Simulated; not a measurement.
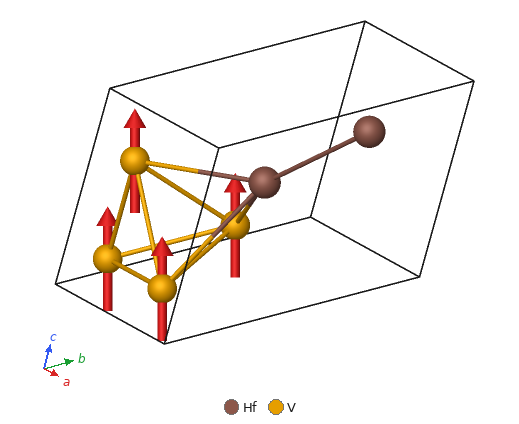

Structure drawing (ball-and-stick), viewed slightly off an axis. The simulation cell is outlined; an atom on or near a face, edge or corner is repeated at each equivalent position. Arrows are the site magnetic moments above 0.25 μB; longer means larger, and red and blue are up and down (without spin-orbit coupling the axis itself is arbitrary).

This is the state reached for HfV₂. The calculation used DFT PBEsol, scalar-relativistic, plane waves, PAW, with wavefunction cutoff 420 eV, an 8×8×8 k-point grid, Gaussian smearing of 0.05 eV, collinear spins.

Q: Read the magnetic state from the picture.

A: Ferromagnetic (within this cell). Site moments: 4 V +0.4 μB. The net spin moment of the whole cell is 2.8 μB, including what lies between the atoms and on sites without an arrow.

The starting point was a structure as deposited in the Crystallography Open Database. Earlier steps of the study may have refined or changed the cell and positions. It went into a calculation with the program.

At this level of theory the cell isn't at rest (stretched, at -13 GPa), so its distances can differ from those at equilibrium, the more so the softer the solid, and its magnetic state may change on relaxation.

Run time: the PBEsol single point behind this (6 atoms in its input) took 16 s (wall time) on 4 threads of Arm Neoverse V1, with a peak memory of 0.7 GiB. Command: `dft run input.yaml --threads 4 --pin off --max-ram 7168MiB --backend cpu --events-out ev --progress --plain --runs-dir out`. The host was shared, and the program was a development build.
